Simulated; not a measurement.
Input file:

```
crystal:
  lattice:
    - [0.0, 2.6799390597, 2.6799390597]
    - [2.6799390597, 0.0, 2.6799390597]
    - [2.6799390597, 2.6799390597, 0.0]
  atoms:
    - { symbol: Co, position: [0.0, 0.0, 0.0] }
    - { symbol: Si, position: [0.25, 0.25, 0.25] }
    - { symbol: Si, position: [0.75, 0.75, 0.75] }
basis:
  ecutwfc: 420
kpoints:
  mp_grid: { grid: [16, 16, 16] }
hamiltonian:
  xc: pbe
scf:
  occupations: { method: gaussian, width: 0.15 }
output:
  forces: true
  stress: true
  eigenvalues: true
  write_density: true
  write_potential: true
  elf: true
  volumetric_format: npy
```

Command:

```sh
dft run input.yaml --threads 2 --pin off --max-ram 5120MiB --backend cpu --events-out ev --progress --plain --runs-dir out
```

Below, planes, directions and counts refer to the conventional cell (a = 5.36 Å, b = 5.36 Å, c = 5.36 Å, α = 90.00°, β = 90.00°, γ = 90.00°).

Space group Fm-3m; computed without spin polarisation.

Theory: DFT PBE, scalar-relativistic, plane waves, PAW.

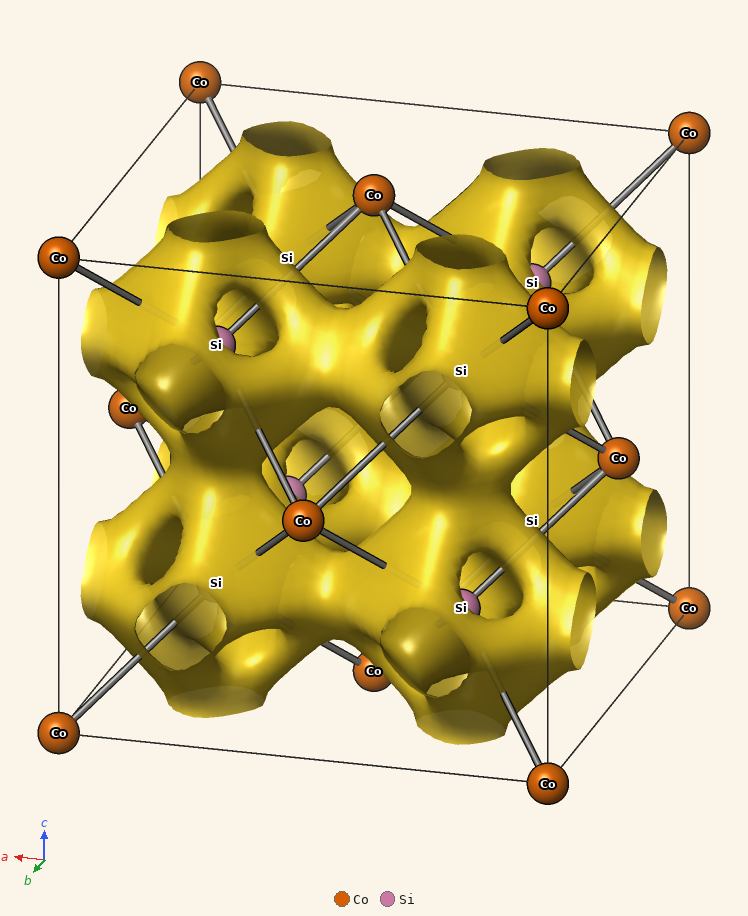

CoSi$_{2}$. Isosurface of the ELF at 0.55 (yellow), seen at an oblique angle. Core shells and regions of very low density are left out. Sticks mark near contacts.

Core electrons are frozen (PAW), and the valence fields are smoothed inside the atomic spheres.

**What do the ELF domains correspond to?**

The surface consists of one network that runs through the whole crystal, counted in one cell of 12 atoms. Any copies at cell faces, edges or corners count once. Profiles from the grid: Co–Si (2.32 Å): the ELF peaks at about 0.75 in the valence shell of Si, 0.9 Å from its nucleus, and is about 0.50 at the midpoint.

**Metal or insulator at this level of theory?**

It has no gap at the Fermi level at this level of theory.
